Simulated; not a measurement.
## Geometry relaxation, with input and output: Ge

- system: Ge (2 atoms in the cell)
- method: DFT, PBEsol, plane waves, PAW

The structure derives from an entry of the Crystallography Open Database.

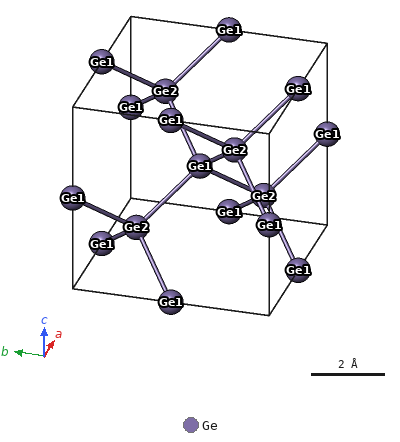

Fig. 1: The starting structure (ball-and-stick view of the cell 4 times as large as that of the calculation, set on its symmetry axes, seen at an oblique angle; atoms are numbered from 1 in the order of the input). Near neighbours in the crystal (not all of them lie inside the picture): Ge has 4 Ge at 2.46 Å.

## The input
```yaml
crystal:
  lattice:
    - [0.0, 2.8387418727, 2.8387418727]
    - [2.8387418727, 0.0, 2.8387418727]
    - [2.8387418727, 2.8387418727, 0.0]
  atoms:
    - { symbol: Ge, position: [0.5, 0.5, 0.5] }
    - { symbol: Ge, position: [0.75, 0.75, 0.75] }
basis:
  ecutwfc: 420
kpoints:
  mp_grid: { grid: [14, 14, 14] }
hamiltonian:
  xc: pbesol
scf:
  occupations: { method: fermi_dirac, width: 0.15 }
  max_iter: "yes please"
output:
  forces: true
  eigenvalues: true
  stress: true
relax:
  adjacent_minimum: "off"
  f_tol: 0.001
  max_steps: 60
  cell: { stress_tol: 0.02, p_target: 7.0 }
```

Launched with:
```bash
dft run input.yaml --threads 1 --pin off --max-ram 3072MiB --backend cpu --events-out ev --progress --plain --runs-dir out
```

## The program's output
```
Error: YAML parse error: error: line 17 column 13: invalid u64
  --> <input>:17:13
   |
15 | scf:
16 |   occupations: { method: fermi_dirac, width: 0.15 }
17 |   max_iter: "yes please"
   |             ^ invalid u64
18 | output:
19 |   forces: true
   |
```

## What the run reported

```csv
quantity,value
outcome,refused by the program
space group (tolerance 0.01 Å),Fd-3m (227)
hardware,"1 thread of Intel Xeon (Granite Rapids), 32 GiB of memory available, shared host"
```

## Diagnosis

The input was spoiled on purpose: a value of the wrong type. The program refused the input: “YAML parse error: error: line 17 column 13: invalid u64 --> <input>:17:13 | 15 | scf: 16 | occupations: { method: fermi_dirac, width: 0.15 } 17 | max_iter: "yes please" | ^ invalid u64 18 | output: 19 | forces: true |” Results are sensitive to the k-point mesh.
